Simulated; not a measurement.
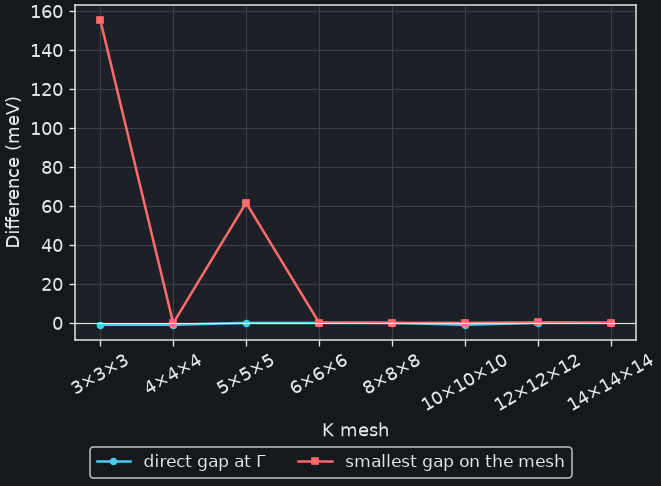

Gaps of fluorite-type CaF2, space group Fm-3m (No. 225), 3 atoms in the primitive cell (cubic a = 5.462 Å) as the k mesh is raised, all else fixed. The plot shows differences from the last run, and for the smallest gap from the finest mesh that holds both band edges. Method: PBE, built-in PAW, no spin polarisation, no spin-orbit coupling, 420 eV cutoff, Fermi-Dirac smearing of 0.1 eV.

> How well are these gaps converged with the k mesh?

The direct gap at Γ stays within 10 meV of the last run throughout. The smallest gap needs the band edges (X and Γ) on the mesh. The meshes that have them give 7.301 eV (4×4×4), 7.301 eV (6×6×6), 7.301 eV (8×8×8), 7.301 eV (10×10×10), 7.301 eV (12×12×12) and 7.301 eV (14×14×14), the last being the best value; the others give 7.456 eV (3×3×3) and 7.362 eV (5×5×5).

```
  k mesh  direct gap at Γ (eV)  smallest gap on the mesh (eV)
   3×3×3                 7.555                          7.456
   4×4×4                 7.555                          7.301
   5×5×5                 7.556                          7.362
   6×6×6                 7.556                          7.301
   8×8×8                 7.556                          7.301
10×10×10                 7.555                          7.301
12×12×12                 7.556                          7.301
14×14×14                 7.556                          7.301
```

LDA, GGA and most meta-GGA functionals understate gaps.

Time and hardware: 8 timed runs behind this needed 0.37 to 1.3 s of wall time each (median 0.51 s), on 2 threads of AMD EPYC 7R13 (Zen 3). Launch command: `dft run input.yaml --threads 2 --pin off --max-ram 5632MiB --backend cpu --events-out ev --progress --plain --runs-dir out`. The hosts were shared with other jobs. The program was a development build.
